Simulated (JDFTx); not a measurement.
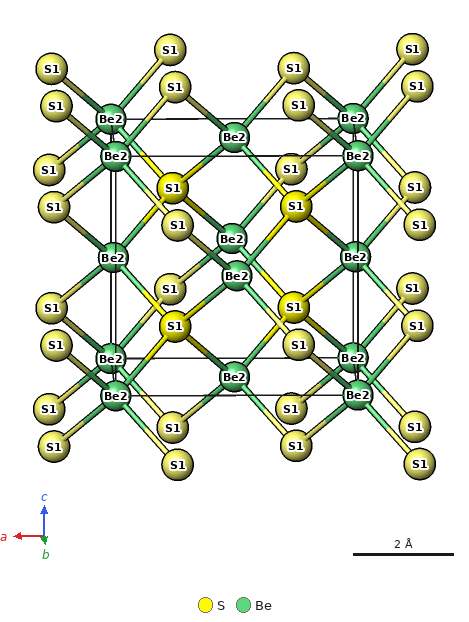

The input geometry (ball-and-stick view of the cell 4 times as large as that of the calculation, set on its symmetry axes, seen at an oblique angle; neighbours outside the cell are drawn fainter; atoms are numbered from 1 in the order of the input). An atom can appear more than once, as a periodic image. Near neighbours in the periodic cell (some may lie outside the picture): S has 4 Be at 2.10 Å; Be has 4 S at 2.10 Å.

**Band-structure run, with input and output: BeS**

- system: BeS (F-43m, 2 atoms in the cell)
- method: Kohn-Sham DFT of a periodic cell, r2SCAN, SG15-PBE-1.2, no spin polarisation (JDFTx 1.7.0 (patched build))

The structure derives from an entry of the Crystallography Open Database.

The input:
```
lattice \
    0.0000000000     4.5825858522     4.5825858522 \
    4.5825858522     0.0000000000     4.5825858522 \
    4.5825858522     4.5825858522     0.0000000000
coords-type Lattice
ion S      0.7500000000     0.7500000000     0.7500000000 1
ion Be     0.0000000000     0.0000000000     0.0000000000 1

ion-species pseudo/S.upf
ion-species pseudo/Be.upf
elec-cutoff 40 320
elec-ex-corr mgga-x-r2scan mgga-c-r2scan
elec-smearing Fermi 0.0018374661
elec-n-bands 10
electronic-minimize nIterations 30 energyDiffThreshold 1e-06
davidson-band-ratio 1.3
forces-output-coords Cartesian
include path.kpoints
symmetries none
fix-electron-density run.$VAR

dump-name bands.$VAR
dump End Ecomponents EigStats BandEigs Kpoints Forces
```

File path.kpoints:
```
kpoint +0.0000000000 +0.0000000000 +0.0000000000 0.020000000000
kpoint +0.0714285714 +0.0000000000 +0.0714285714 0.020000000000
kpoint +0.1428571429 +0.0000000000 +0.1428571429 0.020000000000
kpoint +0.2142857143 +0.0000000000 +0.2142857143 0.020000000000
kpoint +0.2857142857 +0.0000000000 +0.2857142857 0.020000000000
kpoint +0.3571428571 +0.0000000000 +0.3571428571 0.020000000000
kpoint +0.4285714286 +0.0000000000 +0.4285714286 0.020000000000
kpoint +0.5000000000 +0.0000000000 +0.5000000000 0.020000000000
kpoint +0.5000000000 +0.0833333333 +0.5833333333 0.020000000000
kpoint +0.5000000000 +0.1666666667 +0.6666666667 0.020000000000
kpoint +0.5000000000 +0.2500000000 +0.7500000000 0.020000000000
kpoint +0.4375000000 +0.3125000000 +0.7500000000 0.020000000000
kpoint +0.3750000000 +0.3750000000 +0.7500000000 0.020000000000
kpoint +0.3281250000 +0.3281250000 +0.6562500000 0.020000000000
kpoint +0.2812500000 +0.2812500000 +0.5625000000 0.020000000000
kpoint +0.2343750000 +0.2343750000 +0.4687500000 0.020000000000
kpoint +0.1875000000 +0.1875000000 +0.3750000000 0.020000000000
kpoint +0.1406250000 +0.1406250000 +0.2812500000 0.020000000000
kpoint +0.0937500000 +0.0937500000 +0.1875000000 0.020000000000
kpoint +0.0468750000 +0.0468750000 +0.0937500000 0.020000000000
kpoint +0.0000000000 +0.0000000000 +0.0000000000 0.020000000000
kpoint +0.0833333333 +0.0833333333 +0.0833333333 0.020000000000
kpoint +0.1666666667 +0.1666666667 +0.1666666667 0.020000000000
kpoint +0.2500000000 +0.2500000000 +0.2500000000 0.020000000000
kpoint +0.3333333333 +0.3333333333 +0.3333333333 0.020000000000
kpoint +0.4166666667 +0.4166666667 +0.4166666667 0.020000000000
kpoint +0.5000000000 +0.5000000000 +0.5000000000 0.020000000000
kpoint +0.5250000000 +0.4500000000 +0.5250000000 0.020000000000
kpoint +0.5500000000 +0.4000000000 +0.5500000000 0.020000000000
kpoint +0.5750000000 +0.3500000000 +0.5750000000 0.020000000000
kpoint +0.6000000000 +0.3000000000 +0.6000000000 0.020000000000
kpoint +0.6250000000 +0.2500000000 +0.6250000000 0.020000000000
kpoint +0.5625000000 +0.2500000000 +0.6875000000 0.020000000000
kpoint +0.5000000000 +0.2500000000 +0.7500000000 0.020000000000
kpoint +0.5000000000 +0.2916666667 +0.7083333333 0.020000000000
kpoint +0.5000000000 +0.3333333333 +0.6666666667 0.020000000000
kpoint +0.5000000000 +0.3750000000 +0.6250000000 0.020000000000
kpoint +0.5000000000 +0.4166666667 +0.5833333333 0.020000000000
kpoint +0.5000000000 +0.4583333333 +0.5416666667 0.020000000000
kpoint +0.5000000000 +0.5000000000 +0.5000000000 0.020000000000
kpoint +0.4791666667 +0.4791666667 +0.5416666667 0.020000000000
kpoint +0.4583333333 +0.4583333333 +0.5833333333 0.020000000000
kpoint +0.4375000000 +0.4375000000 +0.6250000000 0.020000000000
kpoint +0.4166666667 +0.4166666667 +0.6666666667 0.020000000000
kpoint +0.3958333333 +0.3958333333 +0.7083333333 0.020000000000
kpoint +0.3750000000 +0.3750000000 +0.7500000000 0.020000000000
kpoint +0.6250000000 +0.2500000000 +0.6250000000 0.020000000000
kpoint +0.5833333333 +0.1666666667 +0.5833333333 0.020000000000
kpoint +0.5416666667 +0.0833333333 +0.5416666667 0.020000000000
kpoint +0.5000000000 +0.0000000000 +0.5000000000 0.020000000000
```

Run on 1 thread of Arm Neoverse V1, 24 GiB of memory available, shared host.

Command:
```bash
jdftx -c 1 -i bands.in -o bands.out
```

Output:
```
*************** JDFTx 1.7.0 (patched build) ***************

Input parsed successfully to the following command list (including defaults):
[... the input with its defaults ...]

---------- Initializing the Grid ----------
R =
[            0      4.58259      4.58259  ]
[      4.58259            0      4.58259  ]
[      4.58259      4.58259            0  ]
unit cell volume = 192.469
G =
[   -0.68555    0.68555    0.68555  ]
[    0.68555   -0.68555    0.68555  ]
[    0.68555    0.68555   -0.68555  ]
Minimum fftbox size, Smin = [  56  56  56  ]
Chosen fftbox size, S = [  56  56  56  ]

---------- Initializing tighter grid for wavefunction operations ----------
R =
[            0      4.58259      4.58259  ]
[      4.58259            0      4.58259  ]
[      4.58259      4.58259            0  ]
unit cell volume = 192.469
G =
[   -0.68555    0.68555    0.68555  ]
[    0.68555   -0.68555    0.68555  ]
[    0.68555    0.68555   -0.68555  ]
Minimum fftbox size, Smin = [  40  40  40  ]
Chosen fftbox size, S = [  40  40  40  ]

---------- Exchange Correlation functional ----------
Initialized LibXC exchange functional 'Re-regularized SCAN exchange by Furness et al'
Initialized LibXC correlation functional 'Re-regularized SCAN correlation by Furness et al'

---------- Setting up pseudopotentials ----------
Width of ionic core gaussian charges (only for fluid interactions / plotting) set to 0

Reading pseudopotential file 'pseudo/S.upf':
  'S' pseudopotential, 'PBE' functional
  Generated using ONCVPSP code by D. R. Hamann
  6 valence electrons, 0 orbitals, 4 projectors, 602 radial grid points, with lMax = 1
  Core radius for overlap checks: 1.63 bohrs.

Reading pseudopotential file 'pseudo/Be.upf':
  'Be' pseudopotential, 'PBE' functional
  Generated using ONCVPSP code by D. R. Hamann
  4 valence electrons, 0 orbitals, 4 projectors, 602 radial grid points, with lMax = 1
  Core radius for overlap checks: 1.95 bohrs.

Initialized 2 species with 2 total atoms.

Folded 50 k-points by 1x1x1 to 50 k-points.

---------- Setting up k-points, bands, fillings ----------
No reducable k-points.
Computing the number of bands and number of electrons
Calculating initial fillings.
nElectrons:  10.000000   nBands: 10   nStates: 50

----- Setting up reduced wavefunction bases (one per k-point) -----
average nbasis = 2323.800 , ideal nbasis = 2325.658

---------- Setting up ewald sum ----------
Optimum gaussian width for ewald sums = 2.081331 bohr.
Real space sum over 1331 unit cells with max indices [  5  5  5  ]
Reciprocal space sum over 2197 terms with max indices [  6  6  6  ]

---------- Allocating electronic variables ----------
Reading n from file 'run.n' ... done
Reading tau from file 'run.tau' ... done
Initializing wave functions:  (No orbitals for LCAO)  bandwidth-limited random numbers

----------- Band structure minimization -------------
Minimization will be done independently for each quantum number.

---- Minimization of quantum number:     0  [ +0.0000000 +0.0000000 +0.0000000 ]  0.040000000 ----
BandDavidson: Iter:   0  Eband: +0.176312504889128
BandDavidson: Iter:   1  Eband: +0.022121430583311  dEband: -1.541911e-01
BandDavidson: Iter:   2  Eband: -0.022997761242176  dEband: -4.511919e-02
BandDavidson: Iter:   3  Eband: -0.030224944036024  dEband: -7.227183e-03
[... 801 lines of inner loops ...]
BandDavidson: Iter:  19  Eband: -0.023207520499721  dEband: -1.033964e-06
BandDavidson: Iter:  20  Eband: -0.023208186872473  dEband: -6.663728e-07
BandDavidson: Converged (dEband<1.000000e-06)
	FillingsUpdate:  mu: +0.277185174  nElectrons: 10.000000

Dumping 'bands.eigStats' ...
	eMin: -3.497563 at state 1 ( [ +0.071429 +0.000000 +0.071429 ] spin 0 )
	HOMO: +0.198361 at state 0 ( [ +0.000000 +0.000000 +0.000000 ] spin 0 )
	mu  : +0.277185
	LUMO: +0.329358 at state 7 ( [ +0.500000 +0.000000 +0.500000 ] spin 0 )
	eMax: +0.815528 at state 7 ( [ +0.500000 +0.000000 +0.500000 ] spin 0 )
	HOMO-LUMO gap: +0.130997
	Optical gap  : +0.230394 at state 0 ( [ +0.000000 +0.000000 +0.000000 ] spin 0 )
Done!
```

Key numbers:

| quantity | value |
| --- | --- |
| outcome | converged |
| space group (tolerance 0.01 Å) | F-43m (216) |
| electrons treated | 10 |
| gap on the band path | 3.56 eV |
| wall time | 64 s |
| peak memory | 0.11 GiB |

Notes:

Points of doubt noted for this run: metagga forces on grid.
